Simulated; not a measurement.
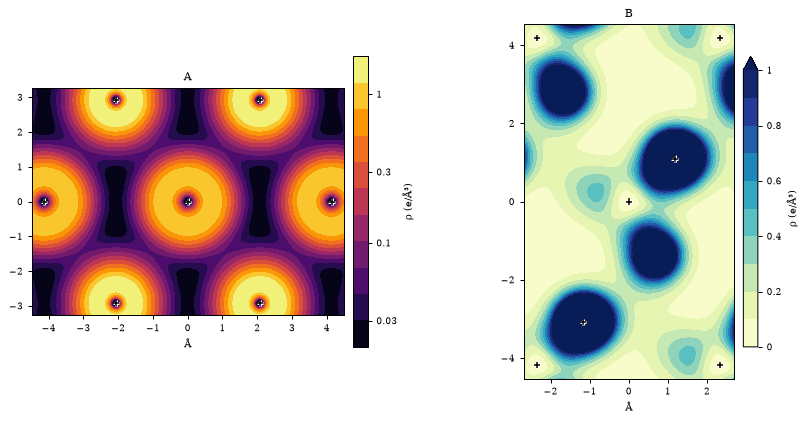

The valence electron density of 2 systems, each on a plane through atoms (crosses mark nuclei in the plane).

Computed with DFT, HSE06, plane waves, PAW.

System 1: CsCl, the (110) plane of the conventional cell. Space group Pm-3m; a cell that goes back to a database of computed crystals (as listed there, or changed since), not necessarily the ambient phase; started from the database structure prototype, which need not be the ambient phase.

```yaml
crystal:
  lattice:
    - [4.13683, 0.00000, 0.00000]
    - [0.00000, 4.13683, 0.00000]
    - [0.00000, 0.00000, 4.13683]
  atoms:
    - { symbol: Cs, position: [0.00000, 0.00000, 0.00000] }
    - { symbol: Cl, position: [0.50000, 0.50000, 0.50000] }
```

System 2: SiO2, the (101̄) plane of the conventional cell. Space group I-42d; started from the measured structure prototype, which need not be the ambient phase; changed on purpose from its base cell (hydrostatic strain -5.3%); computed pressure about 6 GPa in this cell.

```
Si O
1.0
     4.68239    0.00000    0.00000
     0.00000    4.68239    0.00000
     0.00000    0.00000    6.92869
Si O
4 8
Direct
  0.00000 0.00000 0.00000
  0.50000 0.50000 0.50000
  0.00000 0.50000 0.25000
  0.50000 0.00000 0.75000
  0.25000 0.64622 0.37500
  0.75000 0.14622 0.87500
  0.14622 0.25000 0.12500
  0.64622 0.75000 0.62500
  0.75000 0.35378 0.37500
  0.25000 0.85378 0.87500
  0.35378 0.25000 0.62500
  0.85378 0.75000 0.12500
```

Match each panel to its system.

Answer. Panel A is system 1, CsCl: the plane holds Cs and Cl. Cs–Cl (3.58 Å): ρ at the midpoint is about 0.06 e/Å³. Panel B is system 2, SiO2: the plane holds Si and O. Si–O (1.61 Å): ρ is about 1.3 e/Å³ halfway.

Of two timed runs behind this (HSE06 single point; inputs of 2 to 6 atoms), the shorter took 12 s of wall time and the longer 48 s, on 4 threads of Arm Neoverse V2 or Intel Xeon Platinum 8259CL (Skylake/Cascade Lake). Launch command: `dft run input.yaml --threads 4 --pin off --max-ram 5529MiB --backend cpu --events-out ev --progress --plain --runs-dir out`. The hosts were shared with other jobs. The program was a development build.
